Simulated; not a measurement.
## Electronic structure of HgTe in real space

Input file:

```
crystal:
  lattice:
    - [0.0, 3.18, 3.18]
    - [3.18, 0.0, 3.18]
    - [3.18, 3.18, 0.0]
  atoms:
    - { symbol: Hg, position: [0.0, 0.0, 0.0] }
    - { symbol: Te, position: [0.5, 0.5, 0.5] }
hamiltonian:
  xc: pbe
  pseudopotentials: { kind: paw }
kpoints:
  mp_grid: { grid: [7, 7, 7] }
  band_path:
    path:
      - [[0.0, 0.0, 0.0], [0.5, 0.0, 0.5], [0.5, 0.25, 0.75], [0.375, 0.375, 0.75], [0.0, 0.0, 0.0], [0.5, 0.5, 0.5], [0.625, 0.25, 0.625], [0.5, 0.25, 0.75], [0.5, 0.5, 0.5], [0.375, 0.375, 0.75]]
      - [[0.625, 0.25, 0.625], [0.5, 0.0, 0.5]]
    npoints: 14
scf:
  occupations: { method: fermi_dirac, width: 0.05 }
  n_extra_bands: 6
output:
  forces: true
  stress: true
  eigenvalues: true
  fatbands: false
  write_density: true
  write_potential: true
  elf: true
  volumetric_format: npy
```

Command:

```sh
dft run input.yaml --threads 2 --pin off --max-ram 5632MiB --backend cpu --events-out ev --progress --plain --runs-dir out
```

Below, planes, directions and counts refer to the conventional cell (a = 6.36 Å, b = 6.36 Å, c = 6.36 Å, α = 90.00°, β = 90.00°, γ = 90.00°).

Space group Fm-3m; computed pressure about −4 GPa in this cell.

Method: Kohn-Sham DFT of a periodic cell, PBE, built-in PAW.

The density is the valence pseudo-density of a PAW calculation; it isn't the true density close to the nuclei.

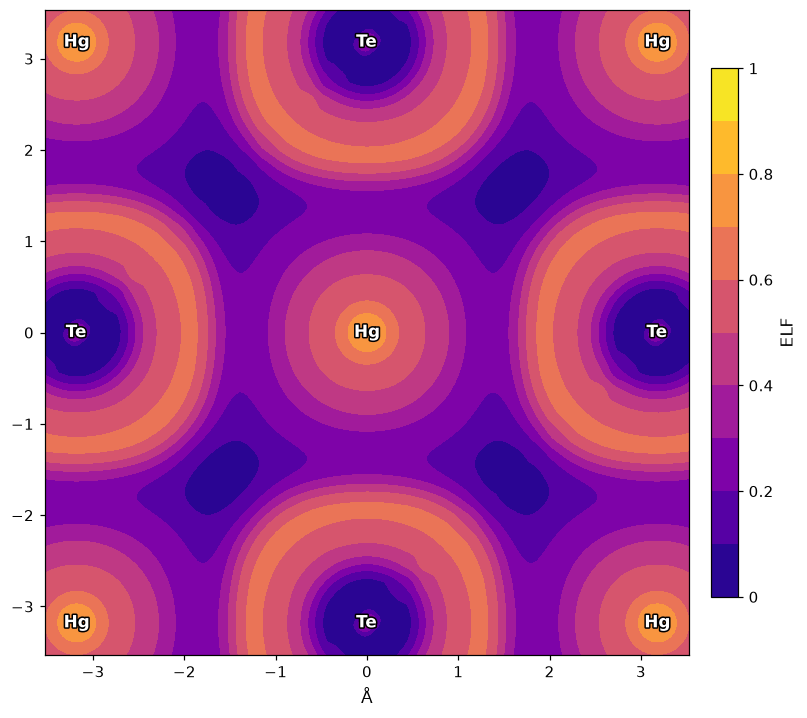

Figure 1. Electron localisation function on the (001) plane of the conventional cell.

Question: What do the fields say about this system?

Answer:
- The plane passes through Hg and Te nuclei.
- Hg–Te (3.18 Å): the ELF peaks at about 0.60 in the valence shell of Te, 1.2 Å from its nucleus, and drops to about 0.25 between the two atoms.
- The features right at Hg lie inside the PAW spheres, where the map follows smoothed inner orbitals and isn't to be read closely.

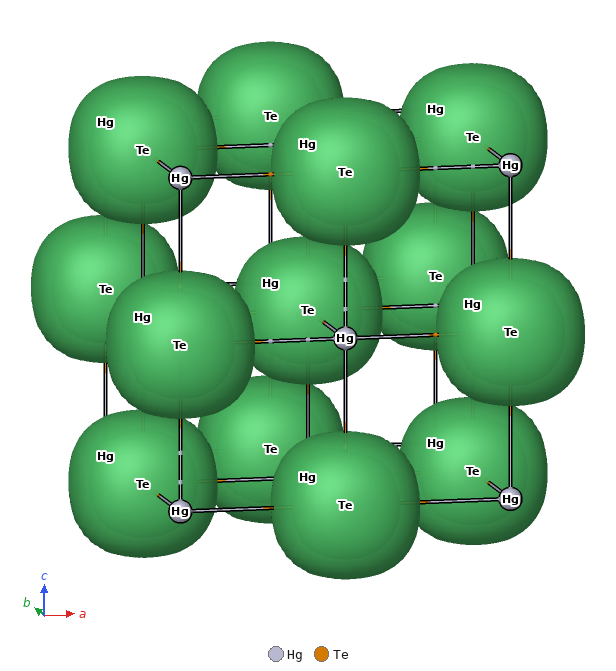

Figure 2. Isosurface of the electron localisation function at 0.55 (green), seen slightly off an axis. Core shells and regions of very low density are left out. Sticks mark near contacts.

Question: Where are the electrons localised?

Answer: The surface consists of four regions wrapped around Te (the valence shell of each), counted in one cell of 8 atoms. Any copies at cell faces, edges or corners count once.

Question: Metal or insulator at this level of theory?

Answer: It has no gap at the Fermi level in this calculation.

The PBE band structure behind this (2 atoms in its input) needed 3.2 s (wall time) on 2 threads of Arm Neoverse V1, with a peak memory of 0.38 GiB. The host was shared, and the program was a development build.
